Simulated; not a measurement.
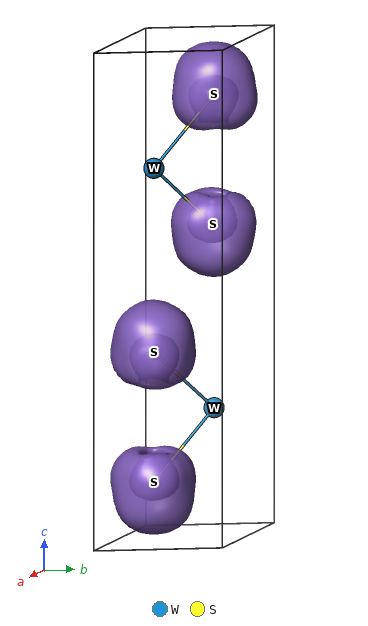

*WS2. Isosurface of the electron localisation function at 0.75 (purple), seen slightly off an axis. Core shells and regions of very low density are left out. Sticks mark near contacts.*

Space group P1; changed on purpose from its base cell (atom 3 (S) moved +0.075 A towards its neighbour atom 3 (S) at 3.180 A); not relaxed (largest force 1.2 eV/Å); computed pressure about −4 GPa in this cell.

The calculation used an electronic-structure code, DFT PBE, scalar-relativistic, plane waves, PAW.

Core electrons are frozen (PAW), and the valence fields are smoothed inside the atomic spheres.

Input

```
crystal:
  lattice:
    - [3.1799996605, 0.0, 0.0]
    - [-1.5899998303, 2.75396049, 0.0]
    - [0.0, 0.0, 12.5]
  atoms:
    - { symbol: W, position: [0.3333333333, 0.6666666667, 0.25] }
    - { symbol: W, position: [0.6666666667, 0.3333333333, 0.75] }
    - { symbol: S, position: [0.3097484252, 0.6430817585, 0.62] }
    - { symbol: S, position: [0.6666666667, 0.3333333333, 0.12] }
    - { symbol: S, position: [0.3333333333, 0.6666666667, 0.88] }
    - { symbol: S, position: [0.6666666667, 0.3333333333, 0.38] }
basis:
  ecutwfc: 420
kpoints:
  mp_grid: { grid: [12, 12, 4] }
hamiltonian:
  xc: pbe
scf:
  occupations: { method: gaussian, width: 0.05 }
output:
  forces: true
  stress: true
  eigenvalues: true
  write_density: true
  write_potential: true
  elf: true
  volumetric_format: npy
```

Run with:

```sh
dft run input.yaml --threads 2 --pin off --max-ram 5120MiB --backend cpu --events-out ev --progress --plain --runs-dir out
```

Below, planes, directions and counts refer to the conventional cell (a = 3.18 Å, b = 3.18 Å, c = 12.50 Å, α = 90.00°, β = 90.00°, γ = 120.00°).

### Identify the bonds, lone pairs and shells in this picture.

The ELF exceeds this value in four regions wrapped around S (the valence shell of each), counted in one cell of 6 atoms. Regions shared between cells count once. Along the contacts the grid gives the following. W–S (2.40 Å): the ELF peaks at about 0.85 in the valence shell of S, 0.8 Å from its nucleus, and is about 0.50 at the midpoint. W–S (2.45 Å): the ELF peaks at about 0.85 in the valence shell of S, 0.8 Å from its nucleus, and is about 0.50 at the midpoint.

### Does the calculation give a band gap?

It is gapped, with a Kohn–Sham gap of 0.98 eV on the k-point mesh, an upper bound to the gap of this method.

The PBE single point behind this (6 atoms in its input) needed 76 s on 2 threads of Intel Xeon Platinum 8259CL (Skylake/Cascade Lake), with a peak memory of 0.97 GiB. The host was shared, so the time is rough. The program was a development build.
